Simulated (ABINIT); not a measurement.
Run report: C, optical-spectrum calculation (part 2 of 2)

C (P6₃/mmc, 4 atoms in the cell); Kohn-Sham DFT of a periodic cell, LDA, PseudoDojo NC SR LDA v0.4.1 standard, no spin polarisation (ABINIT 10.8.3); cutoff 1115.67 eV, 12×12×8 k-mesh, fixed occupations. The structure derives from an entry of the Crystallography Open Database.

Geometry of the input (Å; fractional positions):
```
2.4875  0.0000  0.0000
-1.2438  2.1543  0.0000
0.0000  0.0000  4.1425
C  0.6667  0.3333  0.9372
C  0.3333  0.6667  0.4372
C  0.6667  0.3333  0.5628
C  0.3333  0.6667  0.0628
```

What the program printed, continued
```
--- !ResultsGS
iteration_state: {dtset: 1, }
comment   : Summary of ground state results
lattice_vectors:
- [  4.7007439,   0.0000000,   0.0000000, ]
- [ -2.3503720,   4.0709637,   0.0000000, ]
- [  0.0000000,   0.0000000,   7.8282539, ]
lattice_lengths: [   4.70074,    4.70074,    7.82825, ]
lattice_angles: [ 90.000,  90.000, 120.000, ] # degrees, (23, 13, 12)
lattice_volume:   1.4980583E+02
convergence: {deltae:  2.380E-13, res2:  6.504E-15, residm:  6.300E-13, diffor: null, }
etotal    :  -2.41251527E+01
entropy   :   0.00000000E+00
fermie    :   3.90072886E-01
cartesian_stress_tensor: # hartree/bohr^3
- [ -2.21189731E-07,  -2.87990728E-11,   0.00000000E+00, ]
- [ -2.87990728E-11,  -2.21164287E-07,   0.00000000E+00, ]
- [  0.00000000E+00,   0.00000000E+00,  -8.16935410E-07, ]
pressure_GPa:   1.2350E-02
xred      :
- [  6.6667E-01,   3.3333E-01,   9.3716E-01,  C]
- [  3.3333E-01,   6.6667E-01,   4.3716E-01,  C]
- [  6.6667E-01,   3.3333E-01,   5.6284E-01,  C]
- [  3.3333E-01,   6.6667E-01,   6.2844E-02,  C]
cartesian_forces: # hartree/bohr
- [ -3.57435044E-26,  -4.18021853E-26,  -1.05944842E-06, ]
- [  5.22405064E-26,   1.99486378E-25,  -1.05944842E-06, ]
- [ -2.10795026E-26,   5.55598667E-26,   1.05944842E-06, ]
- [  4.58250056E-27,  -2.13244060E-25,   1.05944842E-06, ]
force_length_stats: {min:   1.05944842E-06, max:   1.05944842E-06, mean:   1.05944842E-06, }
...

 Integrated electronic density in atomic spheres:
 ------------------------------------------------
 Atom  Sphere_radius  Integrated_density
    1        2.00000          4.75002032
    2        2.00000          4.75002032
    3        2.00000          4.75002032
    4        2.00000          4.75002032
================================================================================

 ----iterations are completed or convergence reached----

 Mean square residual over all n,k,spin=   20.480E-16; max=  62.999E-14
 reduced coordinates (array xred) for    4 atoms
       0.666666666667      0.333333333333      0.937155940000
       0.333333333333      0.666666666667      0.437155940000
       0.666666666667      0.333333333333      0.562844060000
       0.333333333333      0.666666666667      0.062844060000
 rms dE/dt=  4.7883E-06; max dE/dt=  8.2936E-06; dE/dt below (all hartree)
    1       0.000000000000     -0.000000000000      0.000008293631
    2      -0.000000000000     -0.000000000000      0.000008293631
    3       0.000000000000     -0.000000000000     -0.000008293631
    4      -0.000000000000      0.000000000000     -0.000008293631

 cartesian coordinates (angstrom) at end:
    1      1.24376328666667     0.71808706666667     3.88219995114647
    2      0.00000000333333     1.43617413333333     1.81093316114647
    3      1.24376328666667     0.71808706666667     2.33160041885354
    4      0.00000000333333     1.43617413333333     0.26033362885353

 cartesian forces (hartree/bohr) at end:
    1     -0.00000000000000    -0.00000000000000    -0.00000105944842
    2      0.00000000000000     0.00000000000000    -0.00000105944842
    3     -0.00000000000000     0.00000000000000     0.00000105944842
    4      0.00000000000000    -0.00000000000000     0.00000105944842
 frms,max,avg= 6.1167283E-07 1.0594484E-06   0.000E+00  0.000E+00  0.000E+00 h/b

 cartesian forces (eV/Angstrom) at end:
    1     -0.00000000000000    -0.00000000000000    -0.00005447902798
    2      0.00000000000000     0.00000000000000    -0.00005447902798
    3     -0.00000000000000     0.00000000000000     0.00005447902798
    4      0.00000000000000    -0.00000000000000     0.00005447902798
 frms,max,avg= 3.1453481E-05 5.4479028E-05   0.000E+00  0.000E+00  0.000E+00 e/A
 length scales=  1.889726125908  1.889726125908  1.889726125908 bohr
              =  1.000000000000  1.000000000000  1.000000000000 angstroms
 Fermi (or HOMO) energy (hartree) =   0.39007   Average Vxc (hartree)=  -0.50795
 Eigenvalues (hartree) for nkpt=  76  k points:
 kpt#   1, nband=  8, wtk=  0.00174, kpt=  0.0000  0.0000  0.0625 (reduced coord)
  -0.41427   -0.21296   -0.11055    0.27695    0.27695    0.36577    0.39007    0.39007
 prteigrs : prtvol=0 or 1, do not print more k-points.

--- !EnergyTerms
iteration_state     : {dtset: 1, }
comment             : Components of total free energy in Hartree
kinetic             :  1.71932947611512E+01
hartree             :  1.92390387258214E+00
xc                  : -8.70472608517895E+00
Ewald energy        : -2.57267215530200E+01
psp_core            :  1.85884564256459E+00
local_psp           : -9.34114180983360E+00
non_local_psp       : -1.32860750390765E+00
total_energy        : -2.41251526756422E+01
total_energy_eV     : -6.56478847700163E+02
band_energy         :  7.68619926022139E-01
...

 Cartesian components of stress tensor (hartree/bohr^3)
  sigma(1 1)= -2.21189731E-07  sigma(3 2)=  0.00000000E+00
  sigma(2 2)= -2.21164287E-07  sigma(3 1)=  0.00000000E+00
  sigma(3 3)= -8.16935410E-07  sigma(2 1)= -2.87990728E-11

-Cartesian components of stress tensor (GPa)         [Pressure=  1.2350E-02 GPa]
- sigma(1 1)= -6.50762655E-03  sigma(3 2)=  0.00000000E+00
- sigma(2 2)= -6.50687796E-03  sigma(3 1)=  0.00000000E+00
- sigma(3 3)= -2.40350696E-02  sigma(2 1)= -8.47297974E-07

================================================================================
== DATASET  2 ==================================================================

--- !DatasetInfo
iteration_state: {dtset: 2, }
dimensions: {natom: 4, nkpt: 76, mband: 18, nsppol: 1, nspinor: 1, nspden: 1, mpw: 1896, }
cutoff_energies: {ecut:  41.0, pawecutdg:  -1.0, }
electrons: {nelect:   1.60000000E+01, charge:   0.00000000E+00, occopt:   1.00000000E+00, tsmear:   1.00000000E-02, }
meta: {optdriver: 0, ionmov: 0, optcell: 0, iscf: -2, paral_kgb: 0, }
...

 mkfilename : getden/=0, take file _DEN from output of DATASET   1.

 Exchange-correlation functional for the present dataset will be:
  LDA: Perdew-Wang 92 LSD fit to Ceperley-Alder data - ixc=7
  J.P.Perdew and Y.Wang, PRB 45, 13244 (1992)

 Real(R)+Recip(G) space primitive vectors, cartesian coordinates (Bohr,Bohr^-1):
 R(1)=  4.7007439  0.0000000  0.0000000  G(1)=  0.2127323  0.1228210  0.0000000
 R(2)= -2.3503720  4.0709637  0.0000000  G(2)=  0.0000000  0.2456421  0.0000000
 R(3)=  0.0000000  0.0000000  7.8282539  G(3)=  0.0000000  0.0000000  0.1277424
 Unit cell volume ucvol=  1.4980583E+02 bohr^3
 Angles (23,13,12)=  9.00000000E+01  9.00000000E+01  1.20000000E+02 degrees

 getcut: wavevector=  0.0000  0.0000  0.0000  ngfft=  30  30  48
         ecut(hartree)=     41.000   => boxcut(ratio)=   2.12725
--------------------------------------------------------------------------------

================================================================================
 Non-SCF case, kpt    1 (  0.00000  0.00000  0.06250), residuals and eigenvalues=
  6.91E-13  3.97E-13  9.80E-13  1.31E-13  1.54E-13  5.65E-13  7.39E-13  2.53E-13
  8.23E-13  6.84E-13  9.37E-13  2.76E-13  4.61E-13  4.95E-14  2.38E-12  3.89E-09
  2.98E-06  3.48E-04
 -4.1427E-01 -2.1296E-01 -1.1055E-01  2.7695E-01  2.7695E-01  3.6577E-01
  3.9007E-01  3.9007E-01  5.7699E-01  5.7699E-01  5.9318E-01  7.0766E-01
  7.4372E-01  7.4372E-01  9.3893E-01  1.0401E+00  1.0430E+00  1.1338E+00
 prteigrs : prtvol=0 or 1, do not print more k-points.

--- !ResultsGS
iteration_state: {dtset: 2, }
comment   : Summary of ground state results
lattice_vectors:
- [  4.7007439,   0.0000000,   0.0000000, ]
- [ -2.3503720,   4.0709637,   0.0000000, ]
- [  0.0000000,   0.0000000,   7.8282539, ]
lattice_lengths: [   4.70074,    4.70074,    7.82825, ]
lattice_angles: [ 90.000,  90.000, 120.000, ] # degrees, (23, 13, 12)
lattice_volume:   1.4980583E+02
convergence: {deltae:  0.000E+00, res2:  0.000E+00, residm:  9.993E-13, diffor:  0.000E+00, }
etotal    :  -2.41251527E+01
entropy   :   0.00000000E+00
fermie    :   3.90072886E-01
cartesian_stress_tensor: null
pressure_GPa: null
xred      :
- [  6.6667E-01,   3.3333E-01,   9.3716E-01,  C]
- [  3.3333E-01,   6.6667E-01,   4.3716E-01,  C]
- [  6.6667E-01,   3.3333E-01,   5.6284E-01,  C]
- [  3.3333E-01,   6.6667E-01,   6.2844E-02,  C]
cartesian_forces: null
force_length_stats: {min: null, max: null, mean: null, }
...

 Integrated electronic density in atomic spheres:
 ------------------------------------------------
 Atom  Sphere_radius  Integrated_density
    1        2.00000          4.75002032
    2        2.00000          4.75002032
    3        2.00000          4.75002032
    4        2.00000          4.75002032
================================================================================

 ----iterations are completed or convergence reached----

 Mean square residual over all n,k,spin=   44.302E-14; max=  99.925E-14
 reduced coordinates (array xred) for    4 atoms
       0.666666666667      0.333333333333      0.937155940000
       0.333333333333      0.666666666667      0.437155940000
       0.666666666667      0.333333333333      0.562844060000
       0.333333333333      0.666666666667      0.062844060000

 cartesian coordinates (angstrom) at end:
    1      1.24376328666667     0.71808706666667     3.88219995114647
    2      0.00000000333333     1.43617413333333     1.81093316114647
    3      1.24376328666667     0.71808706666667     2.33160041885354
    4      0.00000000333333     1.43617413333333     0.26033362885353
 length scales=  1.889726125908  1.889726125908  1.889726125908 bohr
              =  1.000000000000  1.000000000000  1.000000000000 angstroms
 Eigenvalues (hartree) for nkpt=  76  k points:
 kpt#   1, nband= 18, wtk=  0.00174, kpt=  0.0000  0.0000  0.0625 (reduced coord)
  -0.41427   -0.21296   -0.11055    0.27695    0.27695    0.36577    0.39007    0.39007
   0.57699    0.57699    0.59318    0.70766    0.74372    0.74372    0.93893    1.04010
   1.04302    1.13378
 prteigrs : prtvol=0 or 1, do not print more k-points.

================================================================================
== DATASET  3 ==================================================================

--- !DatasetInfo
iteration_state: {dtset: 3, }
dimensions: {natom: 4, nkpt: 76, mband: 14, nsppol: 1, nspinor: 1, nspden: 1, mpw: 1896, }
cutoff_energies: {ecut:  41.0, pawecutdg:  -1.0, }
electrons: {nelect:   1.60000000E+01, charge:   0.00000000E+00, occopt:   1.00000000E+00, tsmear:   1.00000000E-02, }
meta: {optdriver: 8, wfk_task: 7, }
...

 mkfilename : getwfk/=0, take file _WFK from output of DATASET   2.

 Exchange-correlation functional for the present dataset will be:
  LDA: Perdew-Wang 92 LSD fit to Ceperley-Alder data - ixc=7
  J.P.Perdew and Y.Wang, PRB 45, 13244 (1992)

--------------------------------------------------------------------------------

 Computation of velocity matrix elements (DDK)

 Parameters extracted from the Abinit header:
    ecut:     41.0
    nkpt:    1152
    mband:   18
    nsppol:  1
    nspinor: 1
    useylm:  0
    inclvkb: 2
    bmin: 1, bmax: 18
    Computing diagonal and off-diagonal matrix elements
    Between band index bmin: 1, bmax: 18

== END DATASET(S) ==============================================================
================================================================================

 -outvars: echo values of variables after computation  --------
            acell      1.8897261259E+00  1.8897261259E+00  1.8897261259E+00 Bohr
           etotal1    -2.4125152676E+01
           etotal3     0.0000000000E+00
            fcart1    -3.5743504385E-26 -4.1802185303E-26 -1.0594484161E-06
                       5.2240506409E-26  1.9948637824E-25 -1.0594484161E-06
                      -2.1079502586E-26  5.5559866701E-26  1.0594484161E-06
                       4.5825005621E-27 -2.1324405964E-25  1.0594484161E-06
            fcart3     0.0000000000E+00  0.0000000000E+00  0.0000000000E+00
                       0.0000000000E+00  0.0000000000E+00  0.0000000000E+00
                       0.0000000000E+00  0.0000000000E+00  0.0000000000E+00
                       0.0000000000E+00  0.0000000000E+00  0.0000000000E+00
            rprim      2.4875265700E+00  0.0000000000E+00  0.0000000000E+00
                      -1.2437632800E+00  2.1542612000E+00  0.0000000000E+00
                       0.0000000000E+00  0.0000000000E+00  4.1425335800E+00
           strten1    -2.2118973071E-07 -2.2116428651E-07 -8.1693541039E-07
                       0.0000000000E+00  0.0000000000E+00 -2.8799072765E-11
           strten3     0.0000000000E+00  0.0000000000E+00  0.0000000000E+00
                       0.0000000000E+00  0.0000000000E+00  0.0000000000E+00
           xangst      1.2437632867E+00  7.1808706667E-01  3.8821999511E+00
                       3.3333334326E-09  1.4361741333E+00  1.8109331611E+00
                       1.2437632867E+00  7.1808706667E-01  2.3316004189E+00
                       3.3333334326E-09  1.4361741333E+00  2.6033362885E-01
             xred      6.6666666667E-01  3.3333333333E-01  9.3715594000E-01
                       3.3333333333E-01  6.6666666667E-01  4.3715594000E-01
                       6.6666666667E-01  3.3333333333E-01  5.6284406000E-01
                       3.3333333333E-01  6.6666666667E-01  6.2844060000E-02
 Calculation completed.
```

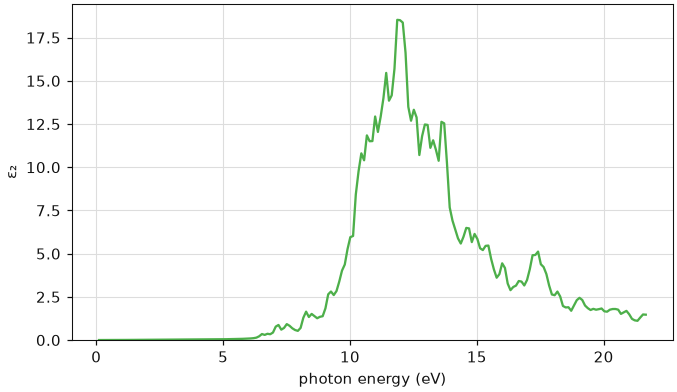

Fig. 1: Imaginary part of the dielectric function (first component that the program prints). The highest peak, 18.5, lies at 11.86 eV.

Results in brief

- outcome: converged
- space group (tolerance 0.01 Å): P6₃/mmc (194)
- electrons treated: 16
- free energy: −656.4788 eV
- Fermi energy of the self-consistent step: 10.614 eV
- pressure: 0.01 GPa
- largest force (length of the vector): under 0.001 eV/Å
- hardware: 1 thread of Arm Neoverse V2, 24 GiB of memory available, shared host
